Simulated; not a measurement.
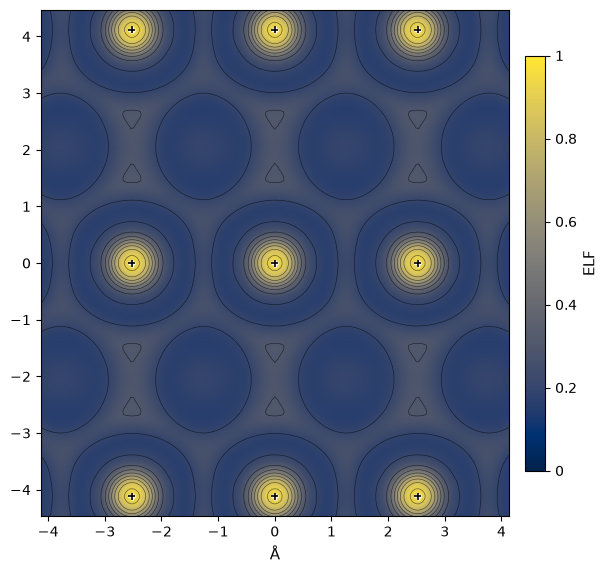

The electron localisation function on a plane through atoms (crosses mark nuclei in the plane).

Theory: DFT PBEsol, scalar-relativistic, plane waves, PAW.

Candidates:
A. HfS$_{2}$ (slab), a = 3.59 Å, b = 3.59 Å, c = 23.85 Å, α = 90.00°, β = 90.00°, γ = 120.00°. The program warned that a starting moment wasn't kept; spin-polarised, but the moments vanished.
B. Cu, a = 2.52 Å, b = 2.52 Å, c = 4.12 Å, α = 90.00°, β = 90.00°, γ = 120.00°. Space group P6₃/mmc; a cell that goes back to a database of computed crystals (as listed there, or changed since), not necessarily the ambient phase; computed without spin polarisation.
C. WS$_{4}$ (slab), a = 3.15 Å, b = 3.15 Å, c = 24.61 Å, α = 90.00°, β = 90.00°, γ = 120.00°. 

Which candidate gave the map?

Candidate B: Cu on the (010) plane of the conventional cell, which holds Cu. Cu–Cu (2.52 Å): the ELF is about 0.20 at the midpoint: no shared electron pair shows on this line.

Wall-clock times: PBEsol single point (2 runs, 2 to 6 atoms), 4.3 to 49 s each; PBEsol relaxation (5 atoms), 42 s. They ran on one thread of Arm Neoverse V2 or Intel Xeon Platinum 8259CL (Skylake/Cascade Lake). This isn't a like-for-like benchmark. The hosts were shared with other jobs. The program was a development build.
